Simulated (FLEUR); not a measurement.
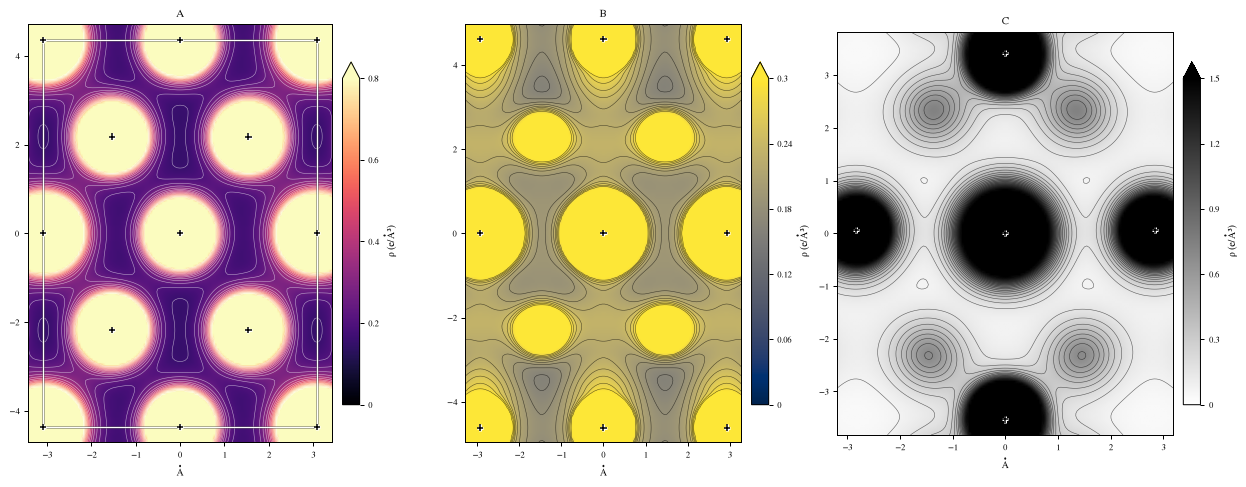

The electron density of 3 systems, each on a plane through atoms (crosses mark nuclei in the plane).

All numbers below come from Kohn-Sham DFT of a periodic cell, r2SCAN, all-electron (FLEUR MaX-R8.1 (later development tree)).

System 1: Ti3Al, the (100) plane of the conventional cell. Space group P-6m2; a structure from a database of computed crystals, not necessarily the ambient phase.

```
Ti Al
1.0
     2.92754    0.00000    0.00000
    -1.46377    2.53533    0.00000
     0.00000    0.00000    9.22636
Ti Al
3 1
Direct
  0.33333 0.66667 0.24941
  0.33333 0.66667 0.75059
  0.66667 0.33333 0.00000
  0.66667 0.33333 0.50000
```

System 2: BaTiO3, the (101) plane of the conventional cell. Space group Amm2.

System 3: Cu3Sn, the (110) plane of the conventional cell. Space group Fm-3m; a structure from a database of computed crystals, not necessarily the ambient phase.

```yaml
crystal:
  lattice:
    - [6.16605, 0.00000, 0.00000]
    - [0.00000, 6.16605, 0.00000]
    - [0.00000, 0.00000, 6.16605]
  atoms:
    - { symbol: Sn, position: [0.00000, 0.00000, 0.00000] }
    - { symbol: Sn, position: [0.50000, 0.50000, 0.00000] }
    - { symbol: Sn, position: [0.50000, 0.00000, 0.50000] }
    - { symbol: Sn, position: [0.00000, 0.50000, 0.50000] }
    - { symbol: Cu, position: [0.25000, 0.25000, 0.25000] }
    - { symbol: Cu, position: [0.75000, 0.75000, 0.25000] }
    - { symbol: Cu, position: [0.75000, 0.25000, 0.75000] }
    - { symbol: Cu, position: [0.25000, 0.75000, 0.75000] }
    - { symbol: Cu, position: [0.75000, 0.25000, 0.25000] }
    - { symbol: Cu, position: [0.25000, 0.75000, 0.25000] }
    - { symbol: Cu, position: [0.25000, 0.25000, 0.75000] }
    - { symbol: Cu, position: [0.75000, 0.75000, 0.75000] }
    - { symbol: Cu, position: [0.50000, 0.00000, 0.00000] }
    - { symbol: Cu, position: [0.00000, 0.50000, 0.00000] }
    - { symbol: Cu, position: [0.00000, 0.00000, 0.50000] }
    - { symbol: Cu, position: [0.50000, 0.50000, 0.50000] }
```

Question: Match each panel to its system.

Answer: Panel A is system 3, Cu3Sn: the plane holds Sn and Cu. Cu–Sn (2.67 Å): ρ at the midpoint is about 0.29 e/Å³. Panel B is system 1, Ti3Al: the plane holds Ti and Al. Al–Al (2.93 Å): ρ at the midpoint is about 0.18 e/Å³. Panel C is system 2, BaTiO3: the plane holds Ba, Ti and O.

Run times: 3 timed runs behind this (r2SCAN band structure; inputs of 4 to 5 atoms) took 2.6 to 8.7 min of wall time each, on 1 to 4 threads or MPI ranks of Arm Neoverse V1 or Arm Neoverse V2. Launch command of the longest: `inpgen -f crystal.txt -profile fastHighL; mpirun -n 4 fleur_MPI -pe_per_kpt 1; mpirun -n 4 fleur_MPI -pe_per_kpt 1 (bands)`. The hosts were shared, so the times are rough.
